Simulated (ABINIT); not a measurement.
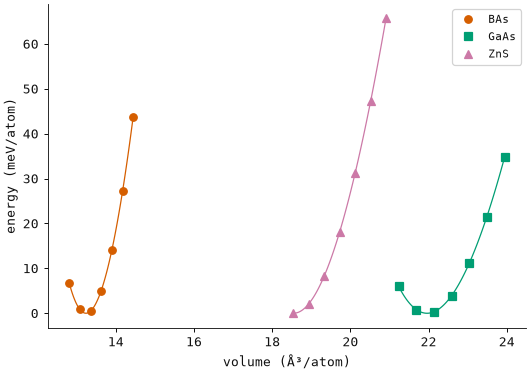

The plot gives the computed energy against volume, with one curve for each compound, for BAs, GaAs and ZnS (all in space group F-43m (No. 216)).

Computed with ABINIT 10.8.3: plane-wave DFT, no spin polarisation; energies at scaled volumes of the given cell, shape and fractions fixed, counted from the fit's minimum, third-order Birch-Murnaghan fit. Level: LDA-VWN.

occupations Fermi–Dirac; smearing width 0.05 eV; potentials JTH PAW LDA v2.0.

Settings that differ: BAs: wave cutoff 408 eV, k mesh 10×10×10; GaAs: wave cutoff 463 eV, k mesh 8×8×8; ZnS: wave cutoff 544 eV, k mesh 9×9×9.

Order the curves by fitted equilibrium volume, smallest first.

Answer. BAs 13.235, ZnS 18.551, GaAs 21.961 Å³/atom.

Order the curves by fitted bulk modulus, smallest first.

Answer. GaAs 74.4, ZnS 87.5, BAs 147.6 GPa.

Caveats: the fit and the printed pressures don't fully agree, or the minimum lies near the end of the range (ZnS); pressures at fixed basis lie under the slope of the energies; the cutoff is too low for a sound stress, which is left out (ZnS).

The computed values:

BAs:
```
volume (Å³/atom)  energy (meV/atom)
           12.81               6.68
           13.08               0.85
           13.35               0.48
           13.63               5.06
           13.90              14.13
           14.17              27.15
           14.44              43.81
```

GaAs:
```
volume (Å³/atom)  energy (meV/atom)
           21.23               5.99
           21.69               0.83
           22.14               0.31
           22.59               3.94
           23.04              11.20
           23.49              21.54
           23.95              34.79
```

ZnS:
```
volume (Å³/atom)  energy (meV/atom)
           18.54               0.00
           18.94               2.12
           19.33               8.33
           19.73              18.16
           20.12              31.25
           20.52              47.18
           20.91              65.67
```

Run times: 3 timed runs behind this (LDA-VWN equation of state; inputs of 2 atoms) took 56 s to 2.1 min of wall time each, on one thread of various Arm Neoverse and Intel Xeon processors. Launch command: `abinit run.abi > log 2>&1`. The hosts were shared with other jobs.
